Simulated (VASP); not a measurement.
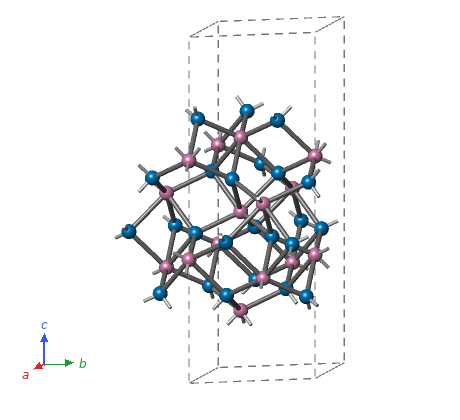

The net above was derived from one of the structures below (computed or model cells, partly hypothetical) by pruning terminal atoms and folding two-connected atoms into edges (only the bonds listed count; of a layer or chain structure one layer or chain is shown).

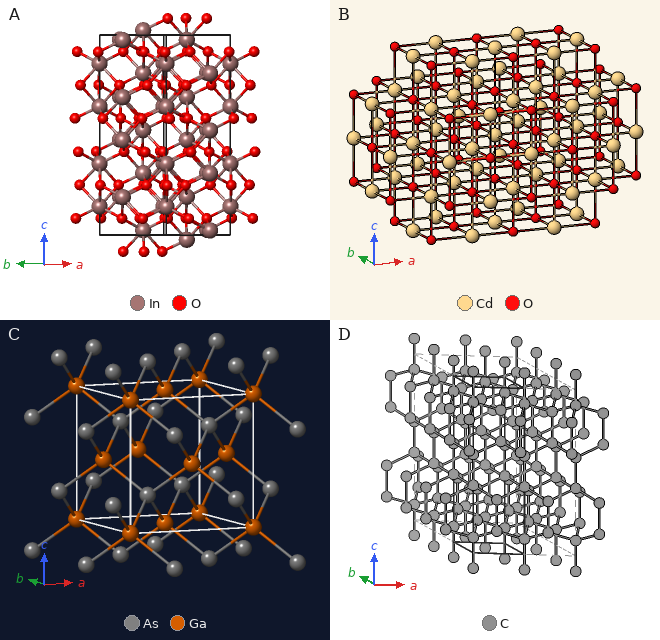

A: In2O3 (bonds: In–O below 2.5 Å)
B: CdO (bonds: Cd–O below 2.7 Å)
C: GaAs (bonds: As–Ga below 2.7 Å)
D: C (bonds: C–C below 1.8 Å)
All are geometries used in or obtained from electronic-structure calculations.

Which structure gives this net?

Answer. A, In2O3: a binodal (4,6)-connected, three-periodic net; O is a 4-connected node; In is a 6-connected node, in the ratio 3:2. It is the cor net, known from corundum. The others give a uninodal 6-connected, three-periodic net (B), a uninodal 4-connected, three-periodic net (C) and a binodal (4,4)-connected, three-periodic net (D).

Time and hardware: 4 timed runs behind this (inputs of 2 to 10 atoms) needed 20 s to 18 min of wall time each, on one MPI rank of various Intel Xeon processors. Launch command: `mpirun -np 1 vasp_std > vasp.out`. The hosts were shared with other jobs, which can slow a run.
